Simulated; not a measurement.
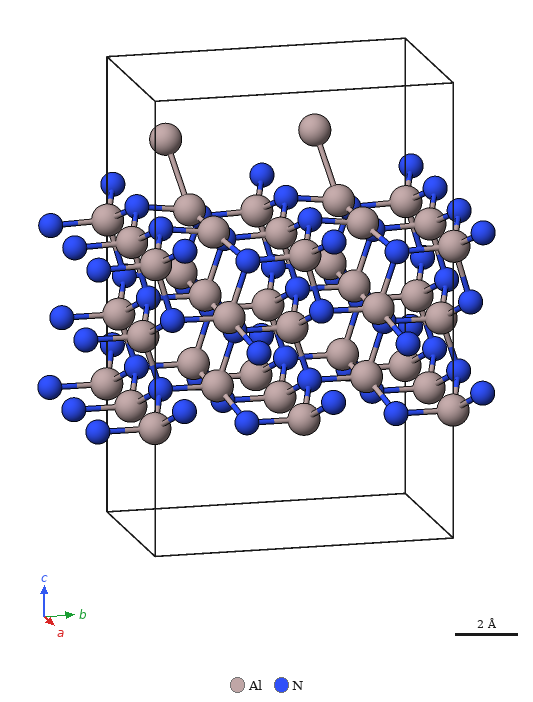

**Figure 1.** The input geometry (ball-and-stick view of the 1 × 2 repeat of the cell, with the vacuum cut short, seen slightly off an axis; bonded neighbours outside the cell are drawn too). An atom can appear more than once, as a periodic image.

**Geometry relaxation, with input and output: Al13N12 (part 1 of 4)**

Al13N12 (slab, 25 atoms in the cell), computed with DFT PBE+D3(BJ), scalar-relativistic, plane waves, PAW, spin-polarised.

The structure derives from an entry of the Crystallography Open Database. The input holds or restrains some coordinates. It belongs to a series of runs on one base structure; here: Al put at a hollow Al-N-Al site.

### Input file
```yaml
crystal:
  lattice:
    - [6.2188310381, 0.0, 0.0]
    - [0.0, 4.97878456, 0.0]
    - [0.0, 0.0, 25.2832766044]
  atoms:
    - { symbol: Al, position: [0.5, 0.9984424904, 0.3361906027] }
    - { symbol: Al, position: [0.0, 0.9984424904, 0.3361906027] }
    - { symbol: "N", position: [0.5, 0.6165575096, 0.3361906027] }
    - { symbol: "N", position: [0.0, 0.6165575096, 0.3361906027] }
    - { symbol: Al, position: [0.75, 0.4984424904, 0.3716927632] }
    - { symbol: Al, position: [0.25, 0.4984424904, 0.3716927632] }
    - { symbol: "N", position: [0.75, 0.1165575096, 0.3716927632] }
    - { symbol: "N", position: [0.25, 0.1165575096, 0.3716927632] }
    - { symbol: Al, position: [0.75, 0.9984424904, 0.4426970842] }
    - { symbol: Al, position: [0.25, 0.9984424904, 0.4426970842] }
    - { symbol: "N", position: [0.75, 0.6165575096, 0.4426970842] }
    - { symbol: "N", position: [0.25, 0.6165575096, 0.4426970842] }
    - { symbol: Al, position: [0.0, 0.4965493858, 0.4763028423] }
    - { symbol: Al, position: [0.5, 0.4965493858, 0.4763028423] }
    - { symbol: "N", position: [0.0, 0.1161930133, 0.4771841548] }
    - { symbol: "N", position: [0.5, 0.1161930133, 0.4771841548] }
    - { symbol: Al, position: [0.0, 1.0043842864, 0.5518683905] }
    - { symbol: Al, position: [0.5, 1.0043842864, 0.5518683905] }
    - { symbol: "N", position: [0.0, 0.6226538857, 0.5492813063] }
    - { symbol: "N", position: [0.5, 0.6226538857, 0.5492813063] }
    - { symbol: Al, position: [0.25, 0.4727202212, 0.5743980599] }
    - { symbol: Al, position: [0.75, 0.4727202212, 0.5743980599] }
    - { symbol: "N", position: [0.25, 0.1199057879, 0.58287002] }
    - { symbol: "N", position: [0.75, 0.1199057879, 0.58287002] }
    - { symbol: Al, position: [0.0833333333, 0.3665861311, 0.6588095444], spin: 1.0 }
basis:
  ecutwfc: 420
kpoints:
  mp_grid: { grid: [5, 6, 1] }
hamiltonian:
  xc: pbe
  dispersion: d3bj
scf:
  occupations: { method: gaussian, width: 0.05 }
output:
  forces: true
  eigenvalues: true
  populations: true
  write_density: true
  write_potential: true
  elf: true
  volumetric_format: npy
magnetization:
  spin_polarized: true
relax:
  adjacent_minimum: "off"
  f_tol: 0.03
  max_steps: 70
  constraints: [{ sites: [0, 1, 2, 3, 4, 5, 6, 7, 8, 9, 10, 11] }]
efield:
  axis: 3
  dipole_correction: true
  ramp_width: 0.04
```

Launched with:
```bash
dft run input.yaml --threads 4 --pin off --max-ram 10240MiB --backend cpu --events-out ev --progress --plain --runs-dir out
```

### Log
```
Engine: dft, x86_64-unknown-linux-gnu
Pseudopotentials: kind: paw
Pseudopotential: Al, paw, valence charge 3, recommended cutoff 420 eV (normal), Al.paw
Pseudopotential: N, paw, valence charge 5, recommended cutoff 420 eV (normal), N.paw
Functional definition: PBE
  parameter kappa = 0.804
  parameter beta = 0.06672455060314922
  exchange = pbe_x(kappa = kappa, mu = beta*pi^2/3)
  correlation = pbe_c(beta = beta)
Crystal: 25 atoms, lattice volume = 782.826 Å³
Basis set: ecut = 420 eV, 15353 PW (Γ), exchange–correlation on 90×72×360 points (8 copies of the dense FFT grid, shifted against one another)
Bands: 75, of which v1, the nominal top of the filled ones, is band 50 counted from 1 (49 counted from 0)
Symmetry: 1 space group operations
k-points: 16 of 30 (time reversal used)
Non-local potential: Al, projectors of the file, l = 0: 2, l = 1: 2, l = 2: 1
Non-local potential: N, projectors of the file, l = 0: 2, l = 1: 2, l = 2: 1
PAW form: soft (Blöchl's): semilocal exchange-correlation on the pseudo side does not see the compensation charge
PAW one-centre angular grid: Al, 110 points (default); XC on 64 Gauss nodes
PAW one-centre angular grid: N, 110 points (default); XC on 64 Gauss nodes
Initial density: superposition of atomic densities (neutral atoms: chi_scale 0, normalization atom)
Starting moments: Σ|m| = 1 μB on 1 of 25 sites
Initial wavefunctions: pseudopotential atomic-orbital guess
Functional: x = pbe(κ = 0.804, μ = 0.2195149727645171), c = pbe(β = 0.06672455060314922)
SCF iter   1: F=—  HF=-11658.099934 eV  |F-HF|=—  |Δ(HF+E_count)|=         —  Δρ=5.35e-2 (↑5.35e-2 ↓5.31e-2)  dr2=1.30e2  dr2_m=4.77e-2  M=0.262 μB ∫|m|=0.319 μB  β_m=0.30  ethr=3.10e-3  p=-0.000 e·Å  D=-9.04e-8 V/Å  ΔV_dip=0.00 eV  dr2_dipole=2.83e0  V_vac-E_F(+/−)=6.01/6.01 eV  ⟨swp⟩=8.6  Hψ=13234  notcnv=0  defer=153
efield: sawtooth ramp at fractional position 0.9775 (placed from the atoms, in the widest stretch of the axis that holds none; the zero of the levels goes with the place), width 0.0400; the density the first Hamiltonian is built on has a dipole p = -0.000 e·Å; the dipole correction subtracts the counter field D = -9.04e-8 V/Å, which shifts the + side's vacuum level by +0.00 eV against the − side's; the planar-averaged density in the ramp window peaks in size at 7.8e-8 e/Å³
preconditioner: auto → LDOS  [metal: Δε(μ)=0.012 eV  Ē_g=11.084 eV  σ=0.050 eV  W_gap=0.13  n_scr=98 (ndim 8)  ℏωp=11.5 eV  f_vac=0.545  D(μ)=4.41/eV (n_scr^D=8)]
spin=Collinear: LDOS preconditioning applied to the charge; magnetization (m = ρ↑ − ρ↓) channel mixes plain (no charge-response kernel on spin).
SCF iter   2: F=—  HF=-11631.803388 eV  |F-HF|=—  |Δ(HF+E_count)|=    2.63e1  Δρ=2.51e-2 (↑2.51e-2 ↓2.47e-2)  dr2=3.81e1  dr2_m=1.99e-2  M=0.556 μB ∫|m|=0.601 μB  β_m=0.30  ethr=3.10e-3  p=0.053 e·Å  D=1.23e-2 V/Å  ΔV_dip=-0.31 eV  dr2_dipole=9.31e-1  V_vac-E_F(+/−)=5.13/5.44 eV  ⟨swp⟩=3.9  Hψ=6091  notcnv=0  defer=627  κ⁻¹=1.0e0(r=1)
SCF iter   3: F=—  HF=-11624.043014 eV  |F-HF|=—  |Δ(HF+E_count)|=    7.76e0  Δρ=1.15e-2 (↑1.15e-2 ↓1.14e-2)  dr2=8.74e0  dr2_m=2.25e-2  M=0.933 μB ∫|m|=0.940 μB  β_m=0.30  ethr=3.10e-3  p=0.086 e·Å  D=1.98e-2 V/Å  ΔV_dip=-0.50 eV  dr2_dipole=2.39e-3  V_vac-E_F(+/−)=4.31/4.81 eV  ⟨swp⟩=3.3  Hψ=4825  notcnv=0  defer=631  κ⁻¹=2.4e-2(r=2)
SCF iter   4: F=—  HF=-11622.349956 eV  |F-HF|=—  |Δ(HF+E_count)|=    1.69e0  Δρ=4.78e-3 (↑4.69e-3 ↓4.78e-3)  dr2=2.12e0  dr2_m=7.73e-3  M=0.763 μB ∫|m|=0.785 μB  β_m=0.30  ethr=3.10e-3  p=-0.023 e·Å  D=-5.30e-3 V/Å  ΔV_dip=0.13 eV  dr2_dipole=2.77e-1  V_vac-E_F(+/−)=4.03/3.89 eV  ⟨swp⟩=4.0  Hψ=4471  notcnv=0  defer=647  κ⁻¹=1.8e-2(r=3)
SCF iter   5: F=—  HF=-11622.096243 eV  |F-HF|=—  |Δ(HF+E_count)|=   2.54e-1  Δρ=3.49e-3 (↑3.11e-3 ↓3.49e-3)  dr2=6.16e-1  dr2_m=8.04e-3  M=0.902 μB ∫|m|=0.909 μB  β_m=1.00  ethr=2.14e-3  p=-0.025 e·Å  D=-5.75e-3 V/Å  ΔV_dip=0.15 eV  dr2_dipole=4.75e-2  V_vac-E_F(+/−)=3.79/3.64 eV  ⟨swp⟩=2.8  Hψ=2974  notcnv=0  defer=656  κ⁻¹=2.1e-3(r=4)
SCF iter   6: F=—  HF=-11622.089350 eV  |F-HF|=—  |Δ(HF+E_count)|=   6.89e-3  Δρ=2.00e-3 (↑1.83e-3 ↓2.00e-3)  dr2=1.03e-1  dr2_m=2.38e-3  M=0.962 μB ∫|m|=0.992 μB  β_m=1.00  ethr=6.22e-4  p=-0.019 e·Å  D=-4.31e-3 V/Å  ΔV_dip=0.11 eV  dr2_dipole=1.96e-6  V_vac-E_F(+/−)=3.67/3.56 eV  ⟨swp⟩=4.3  Hψ=3514  notcnv=0  defer=656  κ⁻¹=2.0e-4(r=5)
SCF iter   7: F=—  HF=-11622.111404 eV  |F-HF|=—  |Δ(HF+E_count)|=   2.21e-2  Δρ=1.02e-3 (↑9.98e-4 ↓1.02e-3)  dr2=2.40e-2  dr2_m=4.67e-4  M=0.982 μB ∫|m|=1.030 μB  β_m=1.00  ethr=1.04e-4  p=-0.023 e·Å  D=-5.35e-3 V/Å  ΔV_dip=0.14 eV  dr2_dipole=1.52e-3  V_vac-E_F(+/−)=3.68/3.55 eV  ⟨swp⟩=2.5  Hψ=3635  notcnv=0  defer=664  κ⁻¹=1.5e-4(r=6)
SCF iter   8: F=—  HF=-11622.119687 eV  |F-HF|=—  |Δ(HF+E_count)|=   8.28e-3  Δρ=4.05e-4 (↑4.05e-4 ↓3.79e-4)  dr2=5.71e-3  dr2_m=9.56e-5  M=0.983 μB ∫|m|=1.041 μB  β_m=1.00  ethr=2.42e-5  p=-0.030 e·Å  D=-7.03e-3 V/Å  ΔV_dip=0.18 eV  dr2_dipole=1.33e-3  V_vac-E_F(+/−)=3.70/3.53 eV  ⟨swp⟩=2.3  Hψ=3612  notcnv=0  defer=671  κ⁻¹=4.6e-5(r=7)
SCF iter   9: F=—  HF=-11622.122598 eV  |F-HF|=—  |Δ(HF+E_count)|=   2.91e-3  Δρ=1.75e-4 (↑1.75e-4 ↓1.48e-4)  dr2=1.32e-3  dr2_m=1.57e-5  M=0.978 μB ∫|m|=1.042 μB  β_m=1.20  ethr=5.77e-6  p=-0.038 e·Å  D=-8.88e-3 V/Å  ΔV_dip=0.22 eV  dr2_dipole=3.16e-4  V_vac-E_F(+/−)=3.74/3.52 eV  ⟨swp⟩=2.5  Hψ=3206  notcnv=0  defer=671
Mixer restart at iter 9: flushing history
spin-set hold released at iteration 9 (site moments contracting): the magnetisation degrees of freedom join the quasi-Newton model from the next iteration; the mixer history was flushed
SCF iter  10: F=—  HF=-11622.122960 eV  |F-HF|=—  |Δ(HF+E_count)|=   3.63e-4  Δρ=1.25e-4 (↑1.25e-4 ↓1.16e-4)  dr2=1.04e-3  dr2_m=2.24e-6  M=0.979 μB ∫|m|=1.045 μB  β_m=0.65  ethr=1.34e-6  p=-0.040 e·Å  D=-9.31e-3 V/Å  ΔV_dip=0.24 eV  dr2_dipole=3.21e-4  V_vac-E_F(+/−)=3.75/3.51 eV  ⟨swp⟩=2.0  Hψ=2123  notcnv=0  defer=671
density mixer auto → msr1: a metal under ldos (density of states about μ 0.32 of a free-electron gas's, 98 screened modes)
SCF iter  11: F=—  HF=-11622.123297 eV  |F-HF|=—  |Δ(HF+E_count)|=   3.37e-4  Δρ=7.16e-5 (↑5.86e-5 ↓7.16e-5)  dr2=7.72e-5  dr2_m=2.24e-5  M=0.975 μB ∫|m|=1.046 μB  β_m=0.74  ethr=1.05e-6  p=-0.048 e·Å  D=-1.10e-2 V/Å  ΔV_dip=0.28 eV  dr2_dipole=2.22e-5  V_vac-E_F(+/−)=3.77/3.50 eV  ⟨swp⟩=2.9  Hψ=3015  notcnv=0  defer=671
SCF iter  12: F=—  HF=-11622.123545 eV  |F-HF|=—  |Δ(HF+E_count)|=   2.48e-4  Δρ=4.38e-5 (↑4.38e-5 ↓4.34e-5)  dr2=3.45e-5  dr2_m=7.13e-6  M=0.973 μB ∫|m|=1.041 μB  β_m=0.70  ethr=2.27e-8  p=-0.049 e·Å  D=-1.12e-2 V/Å  ΔV_dip=0.28 eV  dr2_dipole=1.17e-6  V_vac-E_F(+/−)=3.78/3.49 eV  ⟨swp⟩=42.7  Hψ=39883  notcnv=0
SCF iter  13: F=—  HF=-11622.123583 eV  |F-HF|=—  |Δ(HF+E_count)|=   3.81e-5  Δρ=2.95e-5 (↑2.95e-5 ↓1.90e-5)  dr2=1.16e-5  dr2_m=3.16e-6  M=0.972 μB ∫|m|=1.040 μB  β_m=0.85  ethr=2.27e-8  p=-0.048 e·Å  D=-1.12e-2 V/Å  ΔV_dip=0.28 eV  dr2_dipole=2.39e-6  V_vac-E_F(+/−)=3.77/3.49 eV  ⟨swp⟩=20.5  Hψ=25531  notcnv=0
SCF iter  14: F=—  HF=-11622.123604 eV  |F-HF|=—  |Δ(HF+E_count)|=   2.08e-5  Δρ=1.88e-5 (↑1.88e-5 ↓1.21e-5)  dr2=8.50e-6  dr2_m=7.38e-7  M=0.972 μB ∫|m|=1.039 μB  β_m=0.74  ethr=1.17e-8  p=-0.048 e·Å  D=-1.12e-2 V/Å  ΔV_dip=0.28 eV  dr2_dipole=1.02e-6  V_vac-E_F(+/−)=3.77/3.49 eV  ⟨swp⟩=17.6  Hψ=21798  notcnv=0
SCF iter  15: F=—  HF=-11622.123607 eV  |F-HF|=—  |Δ(HF+E_count)|=   2.98e-6  Δρ=6.50e-6 (↑6.50e-6 ↓4.99e-6)  dr2=8.88e-7  dr2_m=1.07e-7  M=0.973 μB ∫|m|=1.039 μB  β_m=0.70  ethr=8.59e-9  p=-0.048 e·Å  D=-1.11e-2 V/Å  ΔV_dip=0.28 eV  dr2_dipole=7.63e-8  V_vac-E_F(+/−)=3.77/3.49 eV  ⟨swp⟩=16.6  Hψ=21315  notcnv=0
SCF iter  16: F=-11622.123608 eV  HF=-11622.123608 eV  |F-HF|=1.19e-7  |Δ(HF+E_count)|=   8.39e-7  Δρ=3.06e-6 (↑3.06e-6 ↓2.66e-6)  dr2=2.27e-7  dr2_m=2.52e-8  M=0.973 μB ∫|m|=1.039 μB  ethr=8.97e-10  p=-0.048 e·Å  D=-1.11e-2 V/Å  ΔV_dip=0.28 eV  dr2_dipole=1.12e-8  V_vac-E_F(+/−)=3.77/3.49 eV  ⟨swp⟩=16.3  Hψ=19547  notcnv=0
WARN: dispersion: an atom stands within reach of a switch of its C6 between two reference coordination numbers of its element: through that C6 alone, e_disp changes by 0.025 eV or more while the distances to its neighbours run over a stretch of 0.05 Å that contains this geometry (sites counted from 0 in the run's list of atoms or, in a supercell that it derives, in that cell's: here a list of 25) — site 24 (Al): coordination number 2.223 (about 2.02 to 2.43 with every neighbour 0.05 Å farther or nearer), switch near 2.423 between the references 1.931 (weight 0.83) and 2.915 (weight 0.17), e_disp changing by some 0.03 eV. This is how the published method behaves, and the energy and the forces stay consistent. Where you compare this geometry's total energy with another's, compare their components.e_disp too, and, where the geometries are yours to choose, keep both on one side of the switch, which a site's coordination number tells: a relaxation that ends in reach of it can search the other side under relax.adjacent_minimum: search, except where no move that the cell, the constraints and the symmetry allow carries the atom there
SCF 1 converged in 16 iterations: F = -11622.123608 eV  dr2 = 2.27e-7
  greatest PAW one-centre occupation: 0.798 electrons in one spin orbital (limit 2), on the N atom at site 22 (counted from 0), in its partial waves of l = 0
relax step   1: F+E_penalty+E_count = -11622.12360764 eV  Δ(F+E_penalty+E_count) = +0.000e0 eV  max|allowed force component| = 1.824e0 eV/Å  Δτ_max = 0.0000 Å  (16 SCF iters, dr2 threshold 2.25e-5 eV, accepted)
Initial density: handed on by an earlier stage of this run
Starting moments: Σ|m| = 1 μB on 1 of 25 sites; this step starts from the density that it was given
Initial wavefunctions: those handed on with the density
iter 1 solved again at ethr=8.41e-5 eV; its pass at ethr=3.10e-3 eV (dr2=8.33e-2 eV) is discarded
```

The PBE+D3(BJ) relaxation behind this (25 atoms in its input) needed 16 min (wall time) on 4 threads of Intel Xeon 6975P-C (Granite Rapids), with a peak memory of 2.6 GiB. The host was shared, so the time is rough. The program was a development build.
